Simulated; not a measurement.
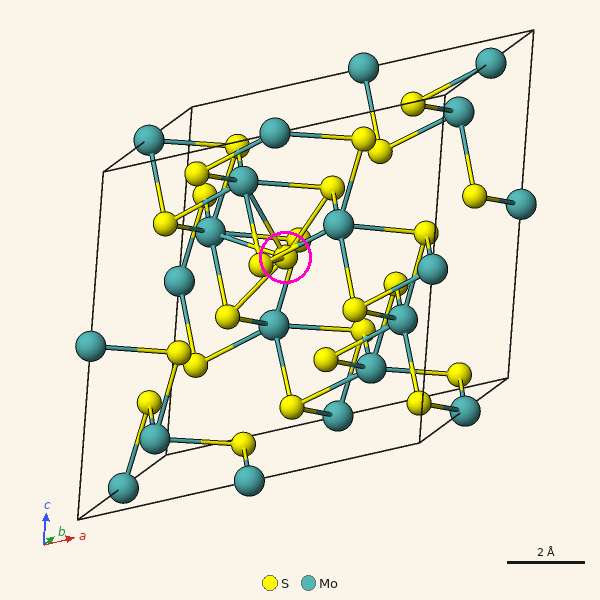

An orthographic ball-and-stick view of the structure, slightly off an axis. The supercell is outlined; an atom on or near a face, edge or corner is repeated at each equivalent position. The host is MoS2, in a cell of 36 sites, and the cell is neutral. A ring marks the defect's site.

Q: What kind of defect was put in?

A: Sulfur on a molybdenum site (an antisite). It is bonded to four S and two Mo (about 2.3 Å to S, 2.6 Å to Mo). Some metal-metal contacts may not be counted.

The atoms were relaxed in the host's cell with the program, DFT PBE+D3(BJ), scalar-relativistic, plane waves, PAW.

Timing: the PBE+D3(BJ) relaxation behind this took 8.9 min of wall time on 4 threads of Intel Xeon at 2.5 GHz (Skylake/Cascade Lake). Shared machine; development build.
